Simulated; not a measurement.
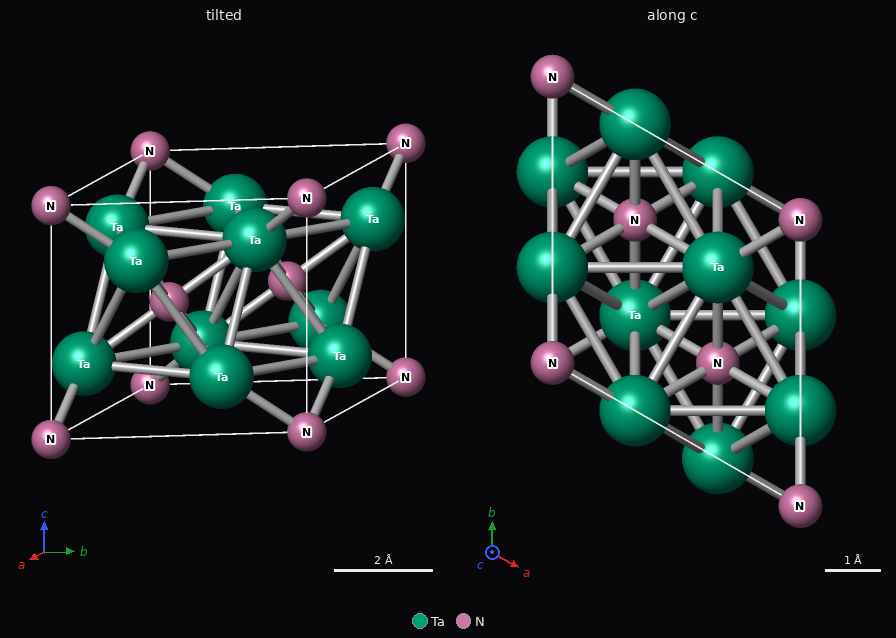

Figure: ball-and-stick view slightly off an axis and along the c axis. Thin lines show the conventional unit cell, with boundary atoms drawn in all their periodic places. Cell: a = 5.291 Å, b = 5.291 Å, c = 4.930 Å, α = 90.00°, β = 90.00°, γ = 120.00°.

Notes on the structure:

The structure is one of Ta2N. Its lattice is primitive hexagonal, its space group P-31m (No. 162). Cell content 6 Ta, 3 N; Z = 3. The neighbours of Ta are twelve Ta and three N (about 3.0 to 3.1 Å to Ta, 2.2 Å to N). Each N atom is coordinated by six Ta in an octahedral arrangement at about 2.1 Å. The bonds build a three-dimensional framework.

The structure was taken from a structure listed in the Materials Project. It is drawn as it came out of a relaxation with the program, DFT r2SCAN, scalar-relativistic, plane waves, PAW.

Run time: the r2SCAN cell relaxation behind this (9 atoms in its input) needed 5 min (wall time) on one thread of Intel Xeon 6975P-C (Granite Rapids), with a peak memory of 1.2 GiB. The host was shared with other jobs. The program was a development build.
